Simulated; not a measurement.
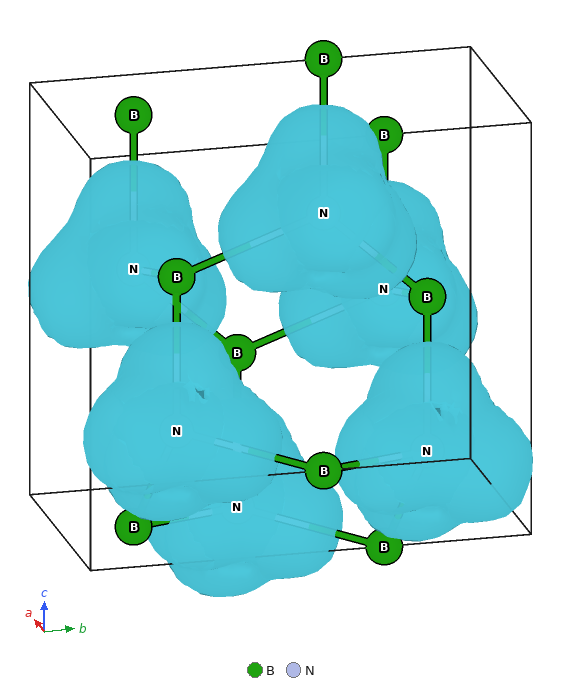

Figure. BN. Isosurface of the ELF at 0.7 (cyan), seen at an oblique angle. Only the valence region is drawn (cores and ρ < 0.01 e/Å³ removed). Sticks mark near contacts.

Space group Cmc2₁; a structure from a database of computed crystals, not necessarily the ambient phase; changed on purpose from its base cell (mode 4 frozen in at +0.000 Å, normal strain along x -0.0700); not relaxed (largest force 0.6 eV/Å); computed pressure about 35 GPa in this cell.

The calculation used DFT LDA, scalar-relativistic, plane waves, PAW.

Core electrons are frozen (PAW), and the valence fields are smoothed inside the atomic spheres.

```xyz
8
Lattice="2.3467 0.0000 0.0000 0.0000 4.3705 0.0000 0.0000 0.0000 4.1752" Properties=species:S:1:pos:R:3 pbc="T T T"
B     1.1733    0.7284    4.1740
B     0.0000    2.9137    4.1740
B     0.0000    1.4568    2.0864
B     1.1733    3.6421    2.0864
N     1.1733    0.7284    2.6107
N     0.0000    2.9137    2.6107
N     0.0000    1.4568    0.5231
N     1.1733    3.6421    0.5231
```

### Where are the electrons localised?

The surface consists of four regions on N in which the atom's valence shell and bonds are merged, counted in one cell of 8 atoms. Any copies at cell faces, edges or corners count once.

Values along the shortest contacts:
B–N (1.48 Å): the ELF peaks at about 0.95 between the atoms (a shared but strongly polarised pair). B–N (1.55 Å): the ELF peaks at about 0.95 between the atoms (a polar covalent bond).

The LDA single point behind this (4 atoms in its input) took 14 s of wall time on one thread of Arm Neoverse N1, with a peak memory of 0.34 GiB. Launch command: `dft run input.yaml --threads 1 --pin off --max-ram 2048MiB --backend cpu --events-out ev --progress --plain --runs-dir out`. The host was shared with other jobs. The program was a development build.
